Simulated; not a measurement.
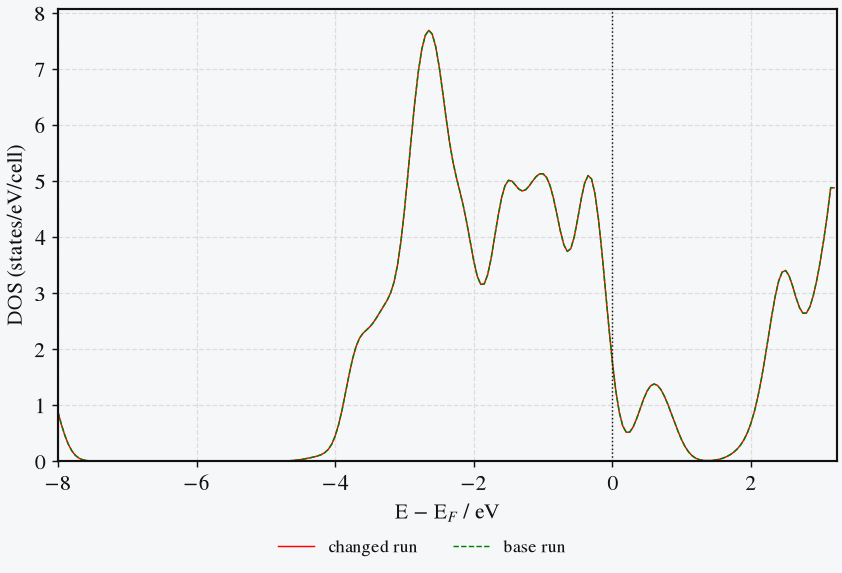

Densities of states of two runs on Th₂SbN₂, space group I4/mmm (No. 139), 5 atoms in the cell, each from its own Fermi level, built from the levels of each run's k mesh with Gaussians 0.4 eV wide, which blur the band edges.

Input of the base run:

```
crystal:
  lattice:
    - [0.0, 4.016376, 0.0]
    - [4.016376, 0.0, 0.0]
    - [2.008188, 2.008188, -6.730332]
  atoms:
    - { symbol: "N", position: [0.25, 0.75, 0.5] }
    - { symbol: "N", position: [0.75, 0.25, 0.5] }
    - { symbol: Sb, position: [0.0, 0.0, 0.0] }
    - { symbol: Th, position: [0.344, 0.344, 0.312] }
    - { symbol: Th, position: [0.656, 0.656, 0.688] }
  symmetry: { tolerance: 0.0003 }
kpoints:
  mp_grid: { grid: [5, 5, 5], shift: [0, 0, 0] }
magnetization:
  spin_polarized: false
scf:
  occupations: { method: fermi_dirac }
hamiltonian:
  pseudopotentials: { kind: paw }
  xc: r2scan
basis:
  ecutwfc: 500
output:
  forces: true
  stress: true
  eigenvalues: true
```

Launched with:
```bash
dft run input.yaml --threads 1 --pin off --max-ram 2560MiB --backend cpu --events-out ev --progress --plain --runs-dir out
```

The second run changes basis.ecutwfc from 500 eV to 400 eV and crystal.symmetry from { tolerance: 0.0003 } to { detect: false }.

Q: What do the changes do to the electronic structure?

A: Almost nothing at this scale: the two curves lie nearly on top of each other. Both runs have no gap on their mesh. The free energy rises by 5.1 meV an atom.

On the base run: The electron count is odd and the run has no spin polarisation, so a magnetic state may lie lower. The atoms aren't at rest in this cell (largest force 2.6 eV/Å), so the relaxed material can differ. Spin-orbit coupling is left out, which matters for Th.

Of two timed runs behind this (inputs of 5 atoms), the shorter needed 7.4 s of wall time and the longer 28 s, on one thread of Intel Xeon Platinum 8488C (Sapphire Rapids). The hosts were shared, and the program was a development build.
